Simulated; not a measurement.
TiO$_{2}$: geometry relaxation

- system: TiO$_{2}$ (I4₁/amd, 6 atoms in the cell)
- method: DFT PBE, scalar-relativistic, plane waves, PAW, no spin polarisation

The structure comes from a database or a generator, so it may or may not be a known phase.

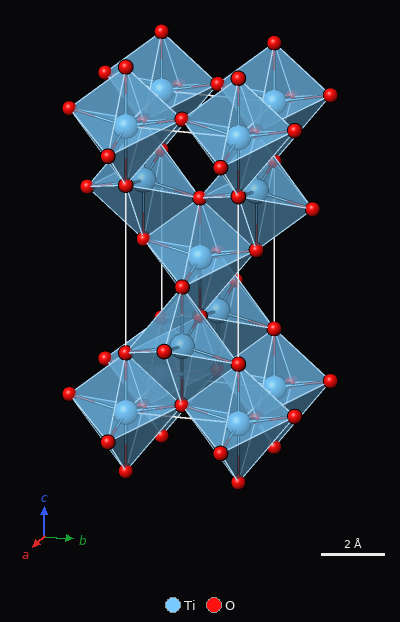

*The input geometry (polyhedral view of the cell 2 times as large as that of the calculation, set on its symmetry axes, seen at an oblique angle; polyhedra are completed across the faces of the cell). An atom can appear more than once, as a periodic image.*

Input:
```yaml
crystal:
  lattice:
    - [-1.8996011524, 1.8996011524, 4.8410373692]
    - [1.8996011524, -1.8996011524, 4.8410373692]
    - [1.8996011524, 1.8996011524, -4.8410373692]
  atoms:
    - { symbol: Ti, position: [0.0, 0.0, 0.0] }
    - { symbol: Ti, position: [0.75, 0.25, 0.5] }
    - { symbol: O, position: [0.2066699358, 0.2066699358, 0.0] }
    - { symbol: O, position: [0.9566699358, 0.4566699358, 0.5] }
    - { symbol: O, position: [0.5433300642, 0.0433300642, 0.5] }
    - { symbol: O, position: [0.7933300642, 0.7933300642, 0.0] }
basis:
  ecutwfc: 420
kpoints:
  mp_grid: { grid: [10, 10, 10] }
hamiltonian:
  xc: pbe
scf:
  occupations: { method: gaussian, width: 0.02 }
output:
  forces: true
  stress: true
  eigenvalues: true
  write_density: true
  write_potential: true
  elf: true
  volumetric_format: npy
relax:
  adjacent_minimum: "off"
  f_tol: 0.01
  max_steps: 80
  cell: { stress_tol: 0.05 }
```

Machine: 1 thread of Intel Xeon (Sapphire Rapids), 128 GiB of memory available, shared host.

Launch command:
```bash
dft run input.yaml --threads 1 --pin off --max-ram 2560MiB --backend cpu --events-out ev --progress --plain --runs-dir out
```

Output:
```
Engine: dft, x86_64-unknown-linux-gnu
Pseudopotentials: kind: paw
Pseudopotential: Ti, paw, valence charge 12, recommended cutoff 420 eV (normal), Ti.paw
Pseudopotential: O, paw, valence charge 6, recommended cutoff 420 eV (normal), O.paw
Functional definition: PBE
  parameter kappa = 0.804
  parameter beta = 0.06672455060314922
  exchange = pbe_x(kappa = kappa, mu = beta*pi^2/3)
  correlation = pbe_c(beta = beta)
Crystal: 6 atoms, lattice volume = 69.875 Å³
Basis set: ecut = 420 eV, 1365 PW (Γ), exchange–correlation on 80×80×80 points (8 copies of the dense FFT grid, shifted against one another)
Bands: 30, of which v1, the nominal top of the filled ones, is band 24 counted from 1 (23 counted from 0)
Symmetry: 16 space group operations
Space group: I41/amd (ITA 141), of the structure as read, at distance tolerance 4.1e-5 Å
k-points: 102 of 1000
Non-local potential: Ti, projectors of the file, l = 0: 3, l = 1: 2, l = 2: 3, l = 3: 1
Non-local potential: O, projectors of the file, l = 0: 2, l = 1: 2, l = 2: 1
PAW form: soft (Blöchl's): semilocal exchange-correlation on the pseudo side does not see the compensation charge
PAW one-centre angular grid: Ti, 590 points (default); XC on 64 Gauss nodes
PAW one-centre angular grid: O, 110 points (default); XC on 64 Gauss nodes
Initial density: superposition of atomic densities (neutral atoms: chi_scale 0, normalization atom), corrected by the library's trained network
Initial wavefunctions: pseudopotential atomic-orbital guess
Functional: x = pbe(κ = 0.804, μ = 0.2195149727645171), c = pbe(β = 0.06672455060314922)
SCF iter   1: F=—  HF=-7277.497888 eV  |F-HF|=—  |Δ(HF+E_count)|=         —  Δρ=3.24e-3  dr2=2.19e-3  ethr=1.77e-3  ⟨swp⟩=5.4  Hψ=12694  notcnv=0
preconditioner: auto → Resta (q_TF=auto, 2.563 Å⁻¹)  ε∞=8.0  [insulator: Δε(μ)=2.137 eV  Ē_g=9.514 eV  σ=0.020 eV  W_gap=1.00  n_scr=22 (ndim 8)  ℏωp=25.1 eV  f_vac=0.107  D(μ)=0.00/eV (n_scr^D=0)  ε∞_Penn≈8.0]
SCF iter   2: F=—  HF=-7277.499230 eV  |F-HF|=—  |Δ(HF+E_count)|=   1.34e-3  Δρ=1.74e-3  dr2=6.45e-4  ethr=4.56e-6  ⟨swp⟩=2.1  Hψ=5582  notcnv=0  defer=173
SCF iter   3: F=—  HF=-7277.499851 eV  |F-HF|=—  |Δ(HF+E_count)|=   6.21e-4  Δρ=8.34e-4  dr2=3.19e-4  ethr=1.34e-6  ⟨swp⟩=2.0  Hψ=4477  notcnv=0  defer=173
SCF iter   4: F=—  HF=-7277.499946 eV  |F-HF|=—  |Δ(HF+E_count)|=   9.48e-5  Δρ=1.44e-4  dr2=1.12e-5  ethr=6.64e-7  ⟨swp⟩=2.0  Hψ=3983  notcnv=0  defer=173
SCF iter   5: F=—  HF=-7277.499866 eV  |F-HF|=—  |Δ(HF+E_count)|=   7.96e-5  Δρ=4.38e-5  dr2=1.01e-6  ethr=2.33e-8  ⟨swp⟩=2.3  Hψ=4687  notcnv=0  defer=173
SCF iter   6: F=-7277.499867 eV  HF=-7277.499867 eV  |F-HF|=1.89e-7  |Δ(HF+E_count)|=   1.05e-6  Δρ=1.23e-5  dr2=7.21e-8  ethr=2.08e-10  ⟨swp⟩=10.2  Hψ=21326  notcnv=0
SCF 1 converged in 6 iterations: F = -7277.499867 eV  dr2 = 7.21e-8
  greatest PAW one-centre occupation: 0.999 electrons in one spin orbital (limit 2), on the Ti atom at site 1 (counted from 0), in its partial waves of l = 0
relax step   1: F+E_penalty+E_count = -7277.49986730 eV  Δ(F+E_penalty+E_count) = +0.000e0 eV  max|allowed force component| = 1.518e-3 eV/Å  Δτ_max = 0.0000 Å  P = +0.266 GPa  Ω = 69.875 Å³  (6 SCF iters, dr2 threshold 1.00e-7 eV, accepted)
Crystal: 6 atoms, lattice volume = 69.949 Å³
Initial density: handed on by an earlier stage of this run
Initial wavefunctions: those handed on with the density
iter 1 solved again at ethr=4.27e-8 eV; its pass at ethr=3.10e-3 eV (dr2=2.05e-5 eV) is discarded
SCF iter   1: F=—  HF=-7277.499752 eV  |F-HF|=—  |Δ(HF+E_count)|=         —  Δρ=1.65e-4  dr2=1.59e-5  ethr=4.27e-8  ⟨swp⟩=2.6  Hψ=16820  notcnv=0
preconditioner: auto → Resta (q_TF=auto, 2.562 Å⁻¹)  ε∞=8.0  [insulator: Δε(μ)=2.131 eV  Ē_g=9.496 eV  σ=0.020 eV  W_gap=1.00  n_scr=22 (ndim 8)  ℏωp=25.1 eV  f_vac=0.107  D(μ)=0.00/eV (n_scr^D=0)  ε∞_Penn≈8.0]
SCF iter   2: F=—  HF=-7277.499654 eV  |F-HF|=—  |Δ(HF+E_count)|=   9.88e-5  Δρ=8.51e-5  dr2=5.08e-6  ethr=3.30e-8  ⟨swp⟩=2.0  Hψ=4692  notcnv=0
SCF iter   3: F=—  HF=-7277.499653 eV  |F-HF|=—  |Δ(HF+E_count)|=   3.79e-7  Δρ=4.19e-5  dr2=1.32e-6  ethr=1.06e-8  ⟨swp⟩=2.0  Hψ=3862  notcnv=0
SCF iter   4: F=-7277.499653 eV  HF=-7277.499653 eV  |F-HF|=5.18e-8  |Δ(HF+E_count)|=   1.81e-7  Δρ=1.76e-5  dr2=3.09e-7  ethr=6.51e-10  ⟨swp⟩=6.1  Hψ=19163  notcnv=0
SCF 2 converged in 4 iterations: F = -7277.499653 eV  dr2 = 3.09e-7
relax step   2: F+E_penalty+E_count = -7277.49965336 eV  Δ(F+E_penalty+E_count) = +2.139e-4 eV  max|allowed force component| = 6.865e-4 eV/Å  Δτ_max = 0.0008 Å  P = +0.075 GPa  Ω = 69.949 Å³  energy of the carried Pulay correction = -3.096e-4 eV  (4 SCF iters, dr2 threshold 3.12e-7 eV, accepted)
Crystal: 6 atoms, lattice volume = 69.990 Å³
iter 1 solved again at ethr=1.61e-8 eV; its pass at ethr=3.10e-3 eV (dr2=7.73e-6 eV) is discarded
SCF iter   1: F=—  HF=-7277.499602 eV  |F-HF|=—  |Δ(HF+E_count)|=         —  Δρ=1.12e-4  dr2=6.21e-6  ethr=1.61e-8  ⟨swp⟩=3.0  Hψ=17818  notcnv=0
preconditioner: auto → Resta (q_TF=auto, 2.562 Å⁻¹)  ε∞=8.0  [insulator: Δε(μ)=2.134 eV  Ē_g=9.494 eV  σ=0.020 eV  W_gap=1.00  n_scr=22 (ndim 8)  ℏωp=25.1 eV  f_vac=0.107  D(μ)=0.00/eV (n_scr^D=0)  ε∞_Penn≈8.0]
SCF iter   2: F=—  HF=-7277.499504 eV  |F-HF|=—  |Δ(HF+E_count)|=   9.79e-5  Δρ=6.28e-5  dr2=2.11e-6  ethr=1.29e-8  ⟨swp⟩=2.0  Hψ=4535  notcnv=0
SCF iter   3: F=—  HF=-7277.499504 eV  |F-HF|=—  |Δ(HF+E_count)|=   2.08e-7  Δρ=3.61e-5  dr2=8.25e-7  ethr=4.40e-9  ⟨swp⟩=2.1  Hψ=3906  notcnv=0
SCF iter   4: F=—  HF=-7277.499504 eV  |F-HF|=—  |Δ(HF+E_count)|=   2.23e-7  Δρ=8.38e-6  dr2=5.69e-8  ethr=1.72e-9  ⟨swp⟩=2.0  Hψ=4246  notcnv=0
SCF iter   5: F=-7277.499504 eV  HF=-7277.499504 eV  |F-HF|=7.08e-9  |Δ(HF+E_count)|=   5.98e-8  Δρ=2.45e-6  dr2=4.47e-9  ethr=1.12e-10  ⟨swp⟩=8.0  Hψ=16739  notcnv=0
SCF 3 converged in 5 iterations: F = -7277.499504 eV  dr2 = 4.47e-9
relax step   3: F+E_penalty+E_count = -7277.49950441 eV  Δ(F+E_penalty+E_count) = +1.489e-4 eV  max|allowed force component| = 6.570e-4 eV/Å  Δτ_max = 0.0008 Å  P = -0.018 GPa  Ω = 69.990 Å³  energy of the carried Pulay correction = -4.816e-4 eV  (5 SCF iters, dr2 threshold 5.36e-8 eV, accepted)
Initial wavefunctions: pseudopotential atomic-orbital guess (no wavefunctions were taken with the density)
iter 1 solved again at ethr=6.24e-9 eV; its pass at ethr=3.10e-3 eV (dr2=3.00e-6 eV) is discarded
SCF iter   1: F=—  HF=-7277.499940 eV  |F-HF|=—  |Δ(HF+E_count)|=         —  Δρ=5.80e-5  dr2=8.08e-8  ethr=6.24e-9  ⟨swp⟩=3.5  Hψ=22133  notcnv=0
SCF iter   2: F=—  HF=-7277.499877 eV  |F-HF|=—  |Δ(HF+E_count)|=   6.26e-5  Δρ=2.96e-5  dr2=3.88e-8  ethr=1.68e-10  ⟨swp⟩=3.0  Hψ=5702  notcnv=0
SCF iter   3: F=—  HF=-7277.499887 eV  |F-HF|=—  |Δ(HF+E_count)|=   9.81e-6  Δρ=1.35e-5  dr2=1.08e-8  ethr=8.07e-11  ⟨swp⟩=2.0  Hψ=4213  notcnv=0
SCF iter   4: F=—  HF=-7277.499889 eV  |F-HF|=—  |Δ(HF+E_count)|=   2.40e-6  Δρ=8.16e-7  dr2=7.05e-10  ethr=2.25e-11  ⟨swp⟩=2.0  Hψ=4179  notcnv=0
SCF iter   5: F=—  HF=-7277.499889 eV  |F-HF|=—  |Δ(HF+E_count)|=  2.64e-10  Δρ=4.34e-7  dr2=1.66e-10  ethr=1.47e-12  ⟨swp⟩=2.1  Hψ=3991  notcnv=0
SCF iter   6: F=-7277.499889 eV  HF=-7277.499889 eV  |F-HF|=3.46e-11  |Δ(HF+E_count)|=   1.23e-9  Δρ=9.24e-8  dr2=5.19e-12  ethr=1.00e-12  ⟨swp⟩=6.0  Hψ=13341  notcnv=0
SCF 4 converged in 6 iterations: F = -7277.499889 eV  dr2 = 5.19e-12
relax step   4: F+E_penalty+E_count = -7277.49988932 eV  Δ(F+E_penalty+E_count) = -3.849e-4 eV  max|allowed force component| = 6.668e-4 eV/Å  Δτ_max = 0.0000 Å  P = -0.005 GPa  Ω = 69.990 Å³  stress off target by 4.40e-2 GPa  SCF on the basis re-selected at this cell (its energy is not comparable with the rows above)  (6 SCF iters)
```

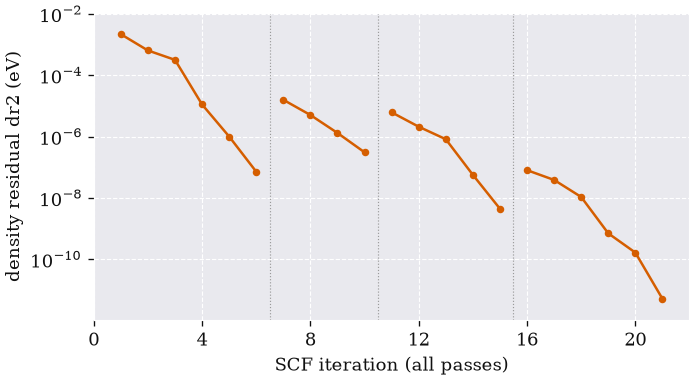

*Convergence of the self-consistent field: density residual dr2 against the SCF iteration. The dotted lines part the SCF passes of the relaxation: geometry steps, rejected trials and re-solves on a re-selected basis.*

The passes take 6, 4, 5 and 6 iterations.

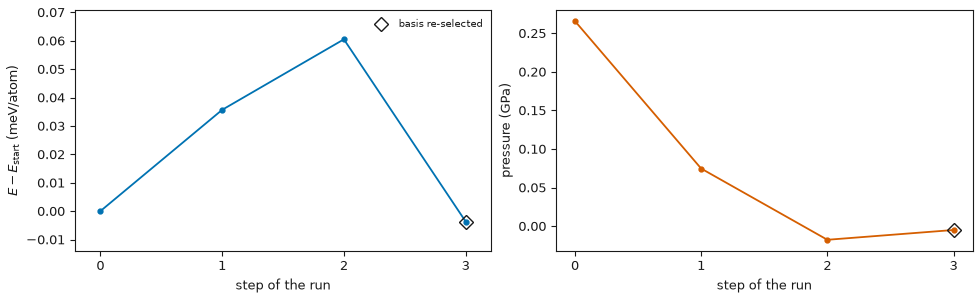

*Progress of the relaxation, step by step (the first geometry is step 0 here and step 1 in the log).*

Over 2 geometry steps the energy rises by 0.1 meV per atom. Largest force component: 0.0015 eV/Å at the start, 0.00067 eV/Å at the end. Pressure: 0.27 GPa at the start and 0.00 GPa at the end. No atom moves by more than 0.005 Å relative to the cell. A last SCF at the same geometry on a re-selected plane-wave basis shifts the energy by −0.1 meV per atom.

```
basis re-selected at this cell: Δ(F+E_penalty+E_count) = -3.849e-4 eV, ΔP = +0.013 GPa vs the last step (what re-selecting the basis moved, of the pressure what is left beyond the Pulay correction that the steps carried, after the strain that the cell walked since its last selection, with what the two solves' SCF thresholds leave and, on support functions, any second-order correction that the steps lacked; it is no measure of the basis error at this ecutwfc). This SCF's stress stands 4.40e-2 GPa from its target on what of the cell is left free (relax.cell.stress_tol is 5.00e-2 GPa) and its largest allowed force component is 6.67e-4 eV/Å (relax.f_tol is 1.00e-2 eV/Å): within both
SCF converged after 6 iterations
Free energy (F): -7277.499889 eV
Harris-Foulkes:  -7277.499889 eV  (|F-HF|=3.46e-11)
Internal energy: -7277.499889 eV  (E = F + TS)
E sigma→0 (E₀):  -7277.499889 eV
Fermi energy:    8.031081 eV
--- Per-component energies (eV) ---
  E_band       = -471.301857
  E_kinetic    = 1244.853969
  E_local      = -3616.030564  (includes V_loc(G=0)·N_el)
  E_nonlocal   = 196.371092
  E_hartree    = 1401.021569
  E_xc         = -492.099043
  E_vxc        = -623.119562  (∫ρ·V_xc dr)
  E_paw        = -2721.731540  (= ΣΔE_a)
  E_vpaw       = -475.430220  (= ΣTr[D̂ρ^β])
  E_aug_tail   = 0.010174  (compensation charges beyond the density's cutoff)
  E_ewald      = -3289.895546
  E_smearing   = -0.000000  (= −TS)
  E_closure    = -0.000000  (closes the sum)
  Σ components = -7277.499889   (vs F -7277.499889, Δ=0.00e0)
--- Forces (eV/Å), atoms counted from 1 ---
  atom   1  Ti     0.00000000    -0.00000000     0.00000000
  atom   2  Ti     0.00000000     0.00000000     0.00000000
  atom   3  O      0.00000000     0.00000000     0.00066684
  atom   4  O      0.00000000    -0.00000000     0.00066684
  atom   5  O      0.00000000    -0.00000000    -0.00066684
  atom   6  O      0.00000000    -0.00000000    -0.00066684
  max |Σ_I F_I| component: 7.37e-18 eV/Å
--- Stress (GPa, compression-positive) ---
       -0.029467       0.000000       0.000000
        0.000000      -0.029467       0.000000
        0.000000      -0.000000       0.043969
  P = ⅓ Tr σ = -0.0050 GPa (-0.050 kbar)
--- Band table (eV; the first three rows and the last of 102) ---
  k-point 0: bands = ["-49.4297", "-49.3778", "-25.8701", "-25.6536", "-25.6536", "-25.5915", "-25.5915", "-25.5148", "-10.5819", "-9.5626", "-9.4884", "-9.1083", "3.0927", "3.1961", "3.1961", "3.5997", "4.9832", "4.9832", "5.0103", "6.1823", "6.1823", "6.1909", "6.5536", "6.5536", "9.0980", "9.7669", "10.9535", "10.9535", "10.9595", "10.9595"]
  k-point 1: bands = ["-49.4280", "-49.3787", "-25.8689", "-25.6701", "-25.6593", "-25.6008", "-25.5918", "-25.5120", "-10.4897", "-9.5079", "-9.4497", "-9.0844", "2.9970", "3.0808", "3.0865", "3.6140", "4.7903", "5.0720", "5.1199", "5.9634", "5.9822", "6.0948", "6.2371", "6.6685", "9.5064", "9.8294", "10.5309", "10.7361", "10.7923", "10.9053"]
  k-point 2: bands = ["-49.4234", "-49.3815", "-25.8658", "-25.7097", "-25.6738", "-25.6252", "-25.5907", "-25.5099", "-10.2353", "-9.3704", "-9.3436", "-9.0239", "2.6290", "2.8480", "3.0397", "3.7099", "4.3875", "4.8711", "5.0803", "5.3402", "5.4055", "5.8486", "6.3821", "6.7730", "9.8649", "10.0875", "10.2555", "10.5598", "10.6004", "11.0297"]
  k-point 101: bands = ["-49.4038", "-49.4038", "-25.6953", "-25.6953", "-25.6740", "-25.6740", "-25.5708", "-25.5708", "-10.0367", "-10.0367", "-9.3561", "-9.3561", "3.2738", "3.2738", "3.3452", "3.3452", "5.0049", "5.0049", "5.6446", "5.6446", "5.7404", "5.7404", "6.8723", "6.8723", "9.4216", "9.4216", "10.6824", "10.6824", "11.2404", "11.2404"]
--- Relaxed structure (3 steps of the walk, 3 accepted, 1 SCFs on fresh bases) ---
  F+E_penalty+E_count = -7277.49988932 eV   max|allowed force component| = 6.668e-4 eV/Å   (the final SCF, on the basis selected at the relaxed cell)
  cell:  # Å, volume = 69.9896 Å³
    - [-1.8998053862164093, 1.8998053862164093, 4.8479185255469055]
    - [1.8998053862164093, -1.8998053862164093, 4.8479185255469055]
    - [1.8998053862164093, 1.8998053862164093, -4.8479185255469055]
  atoms:
    - { symbol: Ti, position: [7.46535704229769e-21, 7.465357042297687e-21, 5.775570621134502e-36] }
    - { symbol: Ti, position: [0.7500000000000001, 0.24999999999999997, 0.5000000000000001] }
    - { symbol: O, position: [0.20650894694040303, 0.20650894694040303, 2.2575239403699286e-36] }
    - { symbol: O, position: [0.9565089469404031, 0.456508946940403, 0.5000000000000001] }
    - { symbol: O, position: [0.543491053059597, 0.04349105305959696, 0.5] }
    - { symbol: O, position: [0.793491053059597, 0.793491053059597, -1.3202767454039298e-35] }
```

Trajectory as extended XYZ (Å, eV, eV/Å), 4 frames, from step=1 to step=4:
```
6
Lattice="-1.8996 1.8996 4.8410 1.8996 -1.8996 4.8410 1.8996 1.8996 -4.8410" Properties=species:S:1:pos:R:3:forces:R:3 step=1 energy=-7277.49987 pressure_GPa=0.27
Ti    0.0000    0.0000    0.0000    0.0000   0.0000   0.0000
Ti    0.0000    1.8996    2.4205    0.0000   0.0000   0.0000
O     0.0000    0.0000    2.0010    0.0000   0.0000   0.0015
O     0.0000    1.8996    4.4215    0.0000   0.0000   0.0015
O     0.0000    1.8996    0.4195    0.0000   0.0000  -0.0015
O     0.0000    0.0000    7.6811    0.0000   0.0000  -0.0015
6
Lattice="-1.8999 1.8999 4.8447 1.8999 -1.8999 4.8447 1.8999 1.8999 -4.8447" Properties=species:S:1:pos:R:3:forces:R:3 step=2 energy=-7277.49965 pressure_GPa=0.07
Ti    0.0000    0.0000    0.0000    0.0000   0.0000   0.0000
Ti    0.0000    1.8999    2.4223    0.0000   0.0000   0.0000
O     0.0000    0.0000    2.0017    0.0000   0.0000   0.0007
O     0.0000    1.8999    4.4240    0.0000   0.0000   0.0007
O     0.0000    1.8999    0.4206    0.0000   0.0000  -0.0007
O     0.0000    0.0000    7.6876    0.0000   0.0000  -0.0007
6
Lattice="-1.8998 1.8998 4.8479 1.8998 -1.8998 4.8479 1.8998 1.8998 -4.8479" Properties=species:S:1:pos:R:3:forces:R:3 step=3 energy=-7277.49950 pressure_GPa=-0.02
Ti    0.0000    0.0000    0.0000    0.0000   0.0000   0.0000
Ti    0.0000    1.8998    2.4240    0.0000   0.0000   0.0000
O     0.0000    0.0000    2.0023    0.0000   0.0000   0.0007
O     0.0000    1.8998    4.4262    0.0000   0.0000   0.0007
O     0.0000    1.8998    0.4217    0.0000   0.0000  -0.0007
O     0.0000    0.0000    7.6936    0.0000   0.0000  -0.0007
6
Lattice="-1.8998 1.8998 4.8479 1.8998 -1.8998 4.8479 1.8998 1.8998 -4.8479" Properties=species:S:1:pos:R:3:forces:R:3 step=4 energy=-7277.49989 pressure_GPa=-0.00
Ti    0.0000    0.0000    0.0000    0.0000   0.0000   0.0000
Ti    0.0000    1.8998    2.4240    0.0000   0.0000   0.0000
O     0.0000    0.0000    2.0023    0.0000   0.0000   0.0007
O     0.0000    1.8998    4.4262    0.0000   0.0000   0.0007
O     0.0000    1.8998    0.4217    0.0000   0.0000  -0.0007
O     0.0000    0.0000    7.6936    0.0000   0.0000  -0.0007
```

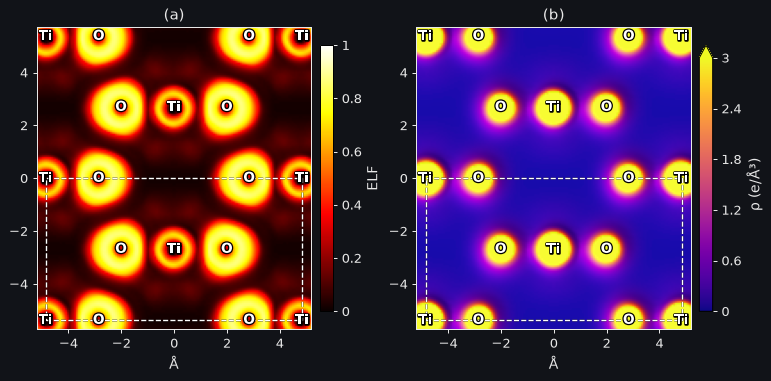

*(a) ELF; (b) valence pseudo-density on the (110) plane of the conventional cell.*

The section cuts through Ti and O sites. Ti–O (2.00 Å): ρ at the midpoint is about 0.64 e/Å³; the ELF is about 0.20 at the midpoint. Away from the nuclei the density in this plane falls to 0.02 e/Å³ at its lowest. The strong features right at Ti lie inside the PAW spheres (semicore, d or f shells) and say nothing about bonding. In a PAW calculation such maps are meaningful between the atoms, not at the nuclei.

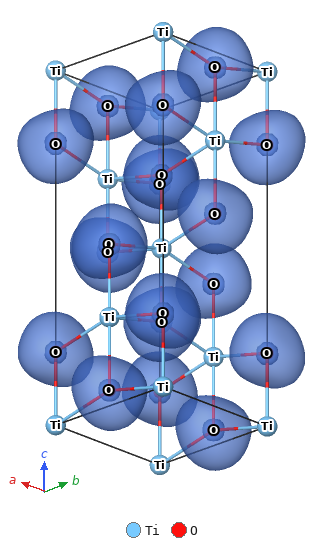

*Isosurface of the ELF at 0.6 (blue), seen at an oblique angle. Only the valence region is drawn (cores and ρ < 0.01 e/Å³ removed). Sticks mark near contacts. The outline is the cell set on symmetry axes.*

Profiles from the grid: Ti–O (1.95 Å): the ELF is about 0.20 at the midpoint. Ti–O (2.00 Å): the ELF is about 0.20 at the midpoint.

Results in brief:

- outcome: converged
- space group (tolerance 0.01 Å): I4₁/amd (141)
- electrons treated: 48
- free energy: −7277.4999 eV
- Fermi energy: 8.031 eV
- gap on the k-point mesh: 2.13 eV
- pressure: 0.00 GPa
- final volume: 69.99 Å³
- largest force (length of the vector) at the end: 0.001 eV/Å
- final cell: a = 5.543 Å, b = 5.543 Å, c = 5.543 Å, α = 139.91°, β = 139.91°, γ = 57.99°
- wall time: 38 s
- peak memory: 0.56 GiB
